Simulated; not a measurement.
## Band-structure calculation of HfRu

HfRu (Pm-3m, 2 atoms in the cell), computed with DFT, PBEsol, all-electron LAPW, scalar-relativistic, no spin polarisation.

The structure derives from an entry of the Crystallography Open Database. It belongs to a series of runs on one base structure; here: volume scaled by 1.01.

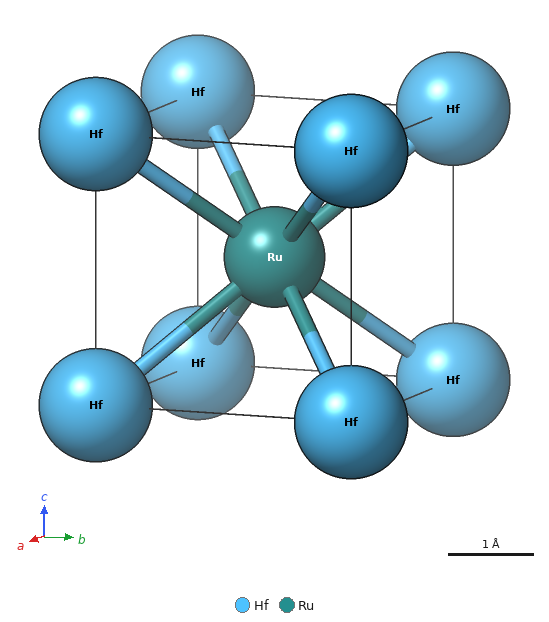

Figure 1. The input geometry (ball-and-stick view of the cell of the calculation, seen slightly off an axis).

## The input
```yaml
crystal:
  lattice:
    - [3.2357143644, 0.0, 0.0]
    - [0.0, 3.2357143644, 0.0]
    - [0.0, 0.0, 3.2357143644]
  atoms:
    - { symbol: Hf, position: [0.0, 0.0, 0.0] }
    - { symbol: Ru, position: [0.5, 0.5, 0.5] }
kpoints:
  mp_grid: { grid: [11, 11, 11] }
  band_path:
    path:
      - [0.0, 0.0, 0.0]
      - [0.0, 0.5, 0.0]
      - [0.5, 0.5, 0.0]
      - [0.0, 0.0, 0.0]
      - [0.5, 0.5, 0.5]
      - [0.0, 0.5, 0.0]
      - [0.5, 0.5, 0.5]
      - [0.5, 0.5, 0.0]
    npoints: 5
scf:
  occupations: { method: fermi_dirac, width: 0.08 }
hamiltonian:
  xc: pbesol
  pseudopotentials: { kind: all_electron, lapw: { basis_error: 0.0005 } }
output:
  forces: true
  stress: true
  eigenvalues: true
```

Run on 1 thread of Arm Neoverse V2, 24 GiB of memory available, shared host.

Launch command:
```bash
dft run input.yaml --threads 1 --pin off --max-ram 3072MiB --backend cpu --events-out ev --progress --plain --runs-dir out
```

## The program's output
```
LAPW: plane waves up to 8.646 Å⁻¹, error target 5.0e-4 eV per atom; small_component_spin mean_spin; Ru in spheres of 1.360 Å, 26 of its electrons in bands, Dirac shells []; Hf in spheres of 1.442 Å, 42 of its electrons in bands, Dirac shells [] (how accurate: hamiltonian.pseudopotentials.lapw.basis_error, Limitations)
Engine: dft, aarch64-unknown-linux-gnu
Pseudopotentials: kind: all_electron
Pseudopotential: Hf, LAPW, valence charge 42, lapw/all_electron/scalar/gaussian/Hf, Koelling and Harmon's equation, gaussian nucleus
Pseudopotential: Ru, LAPW, valence charge 26, lapw/all_electron/scalar/gaussian/Ru, Koelling and Harmon's equation, gaussian nucleus
Functional definition: PBEsol
  exchange = pbesol_x
  correlation = pbesol_c
Crystal: 2 atoms, lattice volume = 33.877 Å³
Basis set: ecut = 284.8375939511481 eV, 365 PW (Γ), exchange–correlation at level 2
Bands: 41, of which v1, the nominal top of the filled ones, is band 34 counted from 1 (33 counted from 0)
Symmetry: 48 space group operations
Space group: Pm-3m (ITA 221), of the structure as read, at distance tolerance 3.2e-5 Å
k-points: 56 of 1331
Non-local potential: Hf, projectors of the file, none
Non-local potential: Ru, projectors of the file, none
Initial density: superposition of atomic densities (chi_scale 0.1, normalization cell, long waves kept (reshape's long-wave potential 0.00 eV rms))
Initial wavefunctions: plane waves of lowest kinetic energy (no species holds an atomic orbital)
Functional: x = pbesol(κ = 0.804, μ = 0.12345679012345678), c = pbesol(β = 0.046)
iter 1 solved again at ethr=1.13e-3 eV; its pass at ethr=1.00e-1 eV (dr2=7.72e-1 eV) is discarded
SCF iter   1: F=—  HF=-533362.340485 eV  |F-HF|=—  |Δ(HF+E_count)|=         —  Δρ=4.89e-2  dr2=7.73e-1  ethr=1.13e-3  ⟨swp⟩=2.1  Hψ=14081  notcnv=0
preconditioner: auto → Kerker (q_TF=auto, 3.064 Å⁻¹)  [metal: Δε(μ)=0.103 eV  Ē_g=16.254 eV  σ=0.080 eV  W_gap=0.30  n_scr=18 (ndim 8)  ℏωp=36.1 eV  f_vac=0.000  D(μ)=0.42/eV (n_scr^D=0)]
SCF iter   2: F=—  HF=-533362.654282 eV  |F-HF|=—  |Δ(HF+E_count)|=   3.14e-1  Δρ=6.75e-2  dr2=3.02e0  ethr=1.13e-3  ⟨swp⟩=2.1  Hψ=7062  notcnv=0
SCF iter   3: F=—  HF=-533361.558144 eV  |F-HF|=—  |Δ(HF+E_count)|=    1.10e0  Δρ=2.33e-2  dr2=3.24e-1  ethr=1.13e-3  ⟨swp⟩=2.0  Hψ=6493  notcnv=0
SCF iter   4: F=—  HF=-533361.492492 eV  |F-HF|=—  |Δ(HF+E_count)|=   6.57e-2  Δρ=9.11e-3  dr2=5.80e-2  ethr=4.77e-4  ⟨swp⟩=2.0  Hψ=6483  notcnv=0
SCF iter   5: F=—  HF=-533361.458947 eV  |F-HF|=—  |Δ(HF+E_count)|=         —  Δρ=4.31e-3  dr2=8.27e-3  ethr=8.52e-5  ⟨swp⟩=2.0  Hψ=6857  notcnv=0
the basis was enlarged: its passes take 840.2 KiB over the memory plan, 1 of 1 planned eigensolver slots
SCF iter   6: F=—  HF=-533361.463699 eV  |F-HF|=—  |Δ(HF+E_count)|=   4.75e-3  Δρ=3.63e-3  dr2=3.93e-3  ethr=1.22e-5  ⟨swp⟩=2.0  Hψ=6854  notcnv=0
SCF iter   7: F=—  HF=-533361.459712 eV  |F-HF|=—  |Δ(HF+E_count)|=   3.99e-3  Δρ=1.73e-3  dr2=2.07e-3  ethr=5.78e-6  ⟨swp⟩=2.0  Hψ=6842  notcnv=0
iter 8 solved again at ethr=3.99e-8 eV; its pass at ethr=3.04e-6 eV (dr2=2.72e-5 eV) is discarded
SCF iter   8: F=—  HF=-533361.459115 eV  |F-HF|=—  |Δ(HF+E_count)|=   5.97e-4  Δρ=3.30e-4  dr2=2.72e-5  ethr=3.99e-8  ⟨swp⟩=2.0  Hψ=11535  notcnv=0
SCF iter   9: F=—  HF=-533361.459114 eV  |F-HF|=—  |Δ(HF+E_count)|=   9.12e-7  Δρ=1.40e-4  dr2=9.11e-6  ethr=3.99e-8  ⟨swp⟩=2.0  Hψ=6854  notcnv=0
SCF iter  10: F=—  HF=-533361.459115 eV  |F-HF|=—  |Δ(HF+E_count)|=   3.42e-7  Δρ=7.40e-5  dr2=3.98e-6  ethr=1.34e-8  ⟨swp⟩=2.0  Hψ=6854  notcnv=0
SCF iter  11: F=—  HF=-533361.459114 eV  |F-HF|=—  |Δ(HF+E_count)|=   7.50e-7  Δρ=1.77e-5  dr2=1.79e-7  ethr=5.85e-9  ⟨swp⟩=2.0  Hψ=6854  notcnv=0
SCF iter  12: F=-533361.459114 eV  HF=-533361.459114 eV  |F-HF|=5.94e-9  |Δ(HF+E_count)|=   2.82e-8  Δρ=3.63e-6  dr2=6.15e-9  ethr=2.63e-10  ⟨swp⟩=2.0  Hψ=6854  notcnv=0
SCF 1 converged in 12 iterations: F = -533361.459114 eV  dr2 = 6.15e-9
```

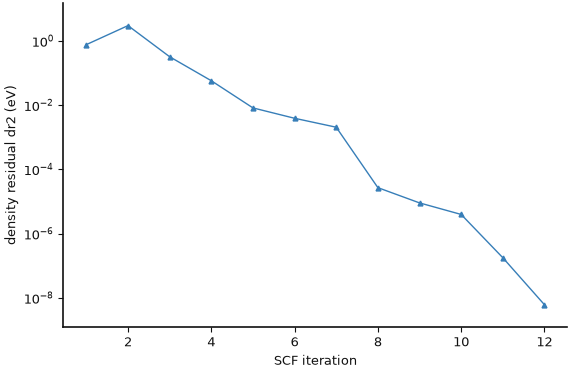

Figure 2. Convergence of the self-consistent field: density residual dr2 against the SCF iteration. The residual comes down, with one marked jump up, by a factor of about 4, at step 2.

```
NSCF: frozen V_eff on 36 k-points
SCF converged after 12 iterations
Free energy (F): -533361.459114 eV
Harris-Foulkes:  -533361.459114 eV  (|F-HF|=5.94e-9)
Internal energy: -533361.449107 eV  (E = F + TS)
E sigma→0 (E₀):  -533361.454110 eV
Entropy (-TS):   -0.010007 eV (-5.003 meV/atom)
Fermi energy:    23.595662 eV
--- Per-component energies (eV) ---
  E_band       = -6244.243808
  E_kinetic    = 584437.903387
  E_xc         = -11870.119160
  E_electrostatic = -1105929.233334  (all electrons and nuclei)
  E_smearing   = -0.010007  (= −TS)
  E_closure    = 0.000000  (closes the sum)
  E_atoms      = -533341.884016  (free atoms, spherical and without spin; not in F)
  Σ components = -533361.459114   (vs F -533361.459114, Δ=0.00e0)
  Basis errors (estimates in eV, not in F): energy 1.3e-4 per atom: plane waves 1.0e-4 (5.4e-5 summed), levels above the bands 9.0e-49, relativity 2.0e-8, radial functions 2.2e-5, core shells 6.3e-7; eigenvalues (radial functions only) 1.4e-6; not estimated: angular momenta, meshes, grids; target (lapw.basis_error) 5.0e-4; muffin-tin radii Ru 1.360 Å, Hf 1.442 Å
--- Forces (eV/Å), atoms counted from 1 ---
  atom   1  Hf    -0.00000000    -0.00000000    -0.00000000
  atom   2  Ru     0.00000000     0.00000000     0.00000000
  max |Σ_I F_I| component: 1.10e-29 eV/Å
--- Stress (GPa, compression-positive) ---
       -4.970749       0.000000       0.000000
        0.000000      -4.970749       0.000000
        0.000000       0.000000      -4.970749
  P = ⅓ Tr σ = -4.9707 GPa (-49.707 kbar)
--- Band table (eV; the first three rows and the last of 56) ---
  k-point 0: bands = ["-349.3941", "-349.3941", "-349.3941", "-245.8046", "-245.8046", "-245.7481", "-245.7481", "-245.7481", "-177.4865", "-177.4865", "-177.4742", "-177.4742", "-177.4742", "-48.8628", "-38.2445", "-18.8719", "-18.8719", "-18.8719", "-6.7740", "-6.7740", "-6.7740", "11.8135", "11.8135", "11.8135", "11.8249", "11.8249", "11.8249", "11.8377", "15.7747", "18.7366", "18.7366", "22.0388", "22.0388", "22.0388", "25.7401", "25.7401", "29.3114", "29.3114", "29.3114", "32.0420", "32.0420"]
  k-point 1: bands = ["-349.3941", "-349.3941", "-349.3941", "-245.8046", "-245.8046", "-245.7481", "-245.7481", "-245.7481", "-177.4865", "-177.4865", "-177.4742", "-177.4742", "-177.4742", "-48.8623", "-38.2434", "-18.8781", "-18.8710", "-18.8710", "-6.8065", "-6.7732", "-6.7732", "11.8115", "11.8145", "11.8145", "11.8214", "11.8254", "11.8254", "11.8364", "15.9553", "18.8230", "18.8684", "22.0191", "22.0191", "22.0886", "25.5369", "25.8061", "28.5817", "28.5817", "29.1950", "31.5055", "32.9474"]
  k-point 2: bands = ["-349.3941", "-349.3941", "-349.3941", "-245.8046", "-245.8046", "-245.7481", "-245.7481", "-245.7481", "-177.4865", "-177.4865", "-177.4742", "-177.4742", "-177.4742", "-48.8611", "-38.2406", "-18.8948", "-18.8684", "-18.8684", "-6.8928", "-6.7712", "-6.7712", "11.8062", "11.8123", "11.8157", "11.8157", "11.8281", "11.8281", "11.8330", "16.4749", "19.0763", "19.2228", "21.9734", "21.9734", "22.2284", "24.9850", "25.9367", "27.4012", "27.4012", "28.8815", "30.3916", "34.6500"]
  k-point 55: bands = ["-349.3941", "-349.3941", "-349.3941", "-245.8046", "-245.8046", "-245.7481", "-245.7481", "-245.7481", "-177.4865", "-177.4865", "-177.4742", "-177.4742", "-177.4742", "-48.8469", "-38.1996", "-18.9374", "-18.9368", "-18.9368", "-7.0837", "-7.0837", "-7.0814", "11.8079", "11.8080", "11.8080", "11.8129", "11.8398", "11.8398", "11.8402", "20.5116", "20.6822", "20.6822", "21.8008", "21.8008", "21.8362", "23.8608", "23.8608", "29.6342", "29.6342", "30.8031", "31.9865", "33.6400"]
```

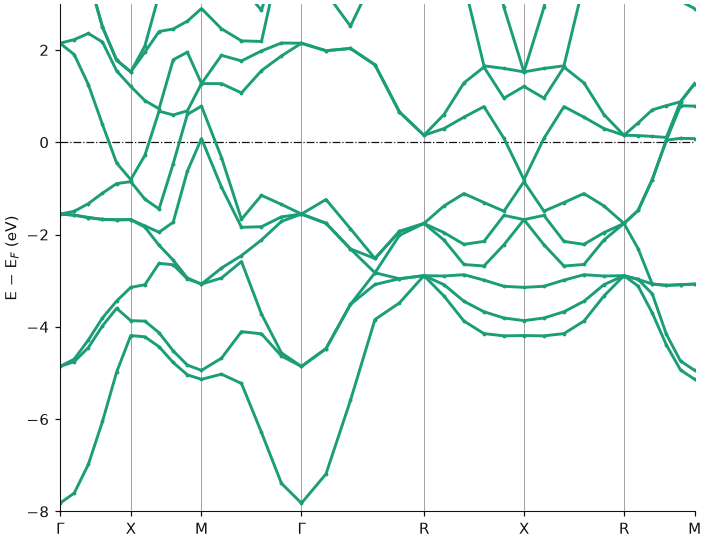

Figure 3. Band structure along Γ–X–M–Γ–R–X–R–M, with energies from the Fermi level. Bands cross the Fermi level: a metal at this level of theory.

## Results in brief

```json
{"quantity": "outcome", "value": "converged"}
{"quantity": "space group (tolerance 0.01 Å)", "value": "Pm-3m (221)"}
{"quantity": "electrons in bands", "value": "68"}
{"quantity": "free energy", "value": "−533361.4591 eV"}
{"quantity": "Fermi energy", "value": "23.596 eV"}
{"quantity": "pressure", "value": "−4.97 GPa"}
{"quantity": "electronic character", "value": "metal"}
{"quantity": "largest force (length of the vector)", "value": "under 0.001 eV/Å"}
{"quantity": "wall time", "value": "38 s"}
{"quantity": "peak memory", "value": "0.46 GiB"}
```

## Remarks

Spin–orbit coupling is left out, which matters for Hf.
